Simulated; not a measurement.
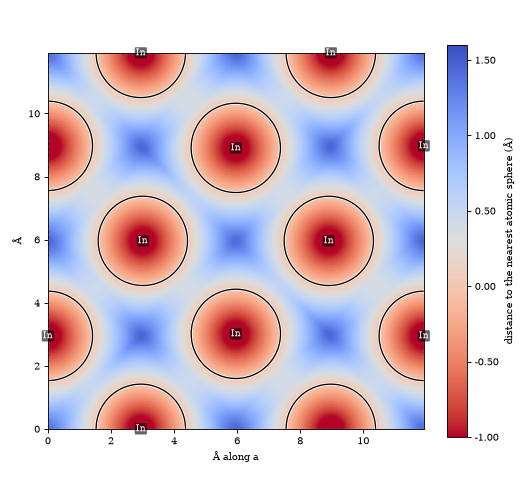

Map of the distance to the nearest atomic sphere in CrIn₁₅P₁₆ in space group I-43m, computed on the section y = 0.753 (parallel to a and c; the dashed line is one cell). The black line marks the spheres' surfaces; positive values are empty space; unlabelled circles belong to atoms above or below the section.

The atoms' radii are covalent radii (Cordero): Cr 1.39 Å, In 1.42 Å, P 1.07 Å.

Origin of the cell: coordinates from a relaxation in a fixed cell with DFT PBE, scalar-relativistic, plane waves, PAW.

```
Cr In P
1.0
    11.91958    0.00000    0.00000
     0.00000   11.91958    0.00000
     0.00000    0.00000   11.91958
Cr In P
2 30 32
Direct
  0.00000 0.00000 0.00000
  0.50000 0.50000 0.50000
  0.74731 0.50004 0.25269
  0.50000 0.00000 0.50000
  0.75269 0.24731 0.00004
  0.75269 0.00004 0.24731
  0.00004 0.24731 0.75269
  0.25269 0.25269 0.49996
  0.00000 0.00000 0.50000
  0.49996 0.25269 0.25269
  0.24731 0.99996 0.24731
  0.00000 0.50000 0.50000
  0.74731 0.25269 0.50004
  0.75269 0.99996 0.75269
  0.99996 0.24731 0.24731
  0.74731 0.74731 0.49996
  0.00004 0.75269 0.24731
  0.24731 0.00004 0.75269
  0.00000 0.50000 0.00000
  0.25269 0.74731 0.50004
  0.25269 0.50004 0.74731
  0.50004 0.74731 0.25269
  0.75269 0.75269 0.99996
  0.50000 0.50000 0.00000
  0.99996 0.75269 0.75269
  0.74731 0.49996 0.74731
  0.50000 0.00000 0.00000
  0.24731 0.75269 0.00004
  0.25269 0.49996 0.25269
  0.49996 0.74731 0.74731
  0.24731 0.24731 0.99996
  0.50004 0.25269 0.74731
  0.11543 0.88457 0.11543
  0.87534 0.37390 0.37390
  0.62610 0.87534 0.62610
  0.88457 0.11543 0.11543
  0.87390 0.87390 0.37534
  0.11543 0.11543 0.88457
  0.37390 0.12466 0.62610
  0.62610 0.37390 0.12466
  0.62610 0.12466 0.37390
  0.37390 0.87534 0.37390
  0.62466 0.87390 0.12610
  0.87390 0.12610 0.62466
  0.38457 0.38457 0.38457
  0.62610 0.62610 0.87534
  0.87534 0.62610 0.62610
  0.12466 0.62610 0.37390
  0.61543 0.38457 0.61543
  0.37534 0.87390 0.87390
  0.12610 0.37534 0.12610
  0.38457 0.61543 0.61543
  0.37390 0.37390 0.87534
  0.61543 0.61543 0.38457
  0.87390 0.62466 0.12610
  0.12610 0.87390 0.62466
  0.12610 0.62466 0.87390
  0.87390 0.37534 0.87390
  0.12466 0.37390 0.62610
  0.37390 0.62610 0.12466
  0.88457 0.88457 0.88457
  0.12610 0.12610 0.37534
  0.37534 0.12610 0.12610
  0.62466 0.12610 0.87390
```

Where is the largest hole in this section, and how large is it?

At 0.753, 0.753, 0.753 (fractional), where the distance reaches 1.52 Å; it is enclosed by 6 In + 4 P. It is the largest hole of the crystal.

How much of the crystal lies outside the spheres?

About 68 % of the cell's volume, and 64 % of this section's area.

What can pass through?

The largest sphere that fits anywhere has a diameter of 3.04 Å; the largest that can travel through the crystal, about 2.1 Å.

Time and hardware: the PBE relaxation behind this (32 atoms in its input) needed 2.6 min of wall time on 4 threads of Arm Neoverse V2, with a peak memory of 3 GiB. Command: `dft run input.yaml --threads 4 --pin off --max-ram 6144MiB --backend cpu --events-out ev --progress --plain --runs-dir out`. The host was shared, so the time is rough. The program was a development build.
